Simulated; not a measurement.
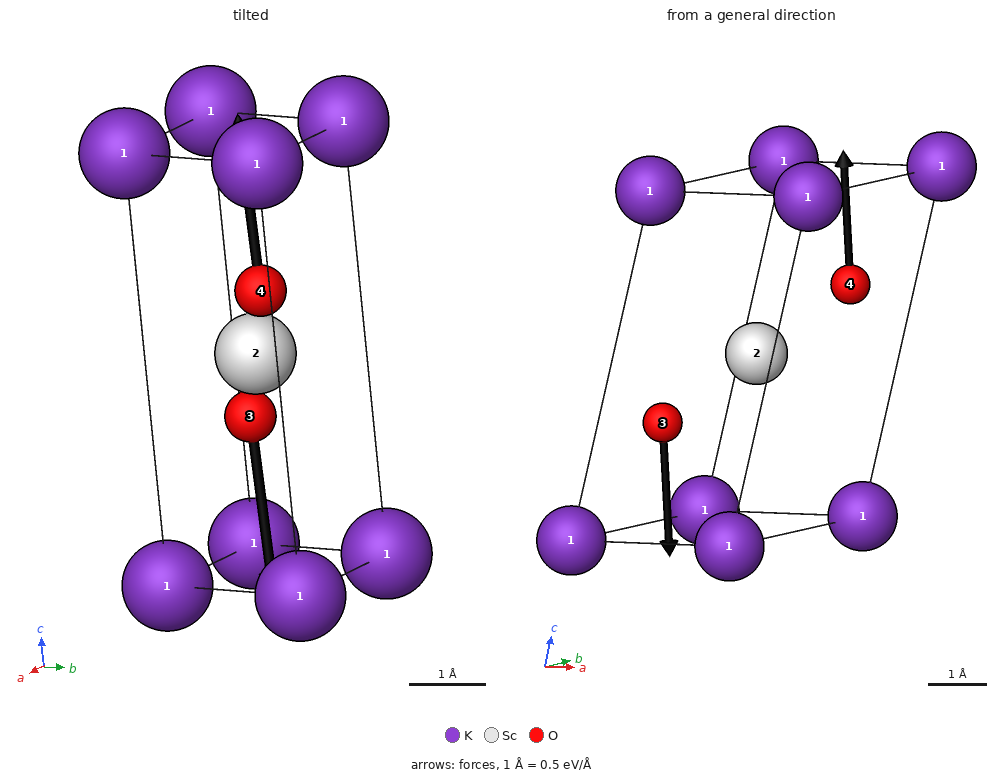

Crystal structure, spheres-only style, seen slightly off an axis and from a general direction. The wireframe shows the cell (the run's own, in a reduced setting). The arrows are the computed forces on the atoms.

System: KScO2. All computed values are from DFT LDA, scalar-relativistic, plane waves, PAW. Settings: 420 eV cutoff, k-points about 0.27 Å⁻¹ apart, Gaussian smearing of 0.05 eV, no spin polarisation.

Question: Judging by the arrows, is the geometry relaxed?

Answer: No. The atoms still feel forces of up to about 1 eV/Å, far above a usual threshold of 0.01 to 0.03 eV/Å.

Question: Which atom is pushed hardest?

Answer: O3 and O4, about 1 eV/Å.

The cell started as a structure listed in the Materials Project. The cell was then strained or its atoms displaced on purpose. A calculation with the program used it as input.

Timing: the LDA single point behind this (4 atoms in its input) took 2.5 s of wall time on one thread (processor not recorded). The program was a development build.
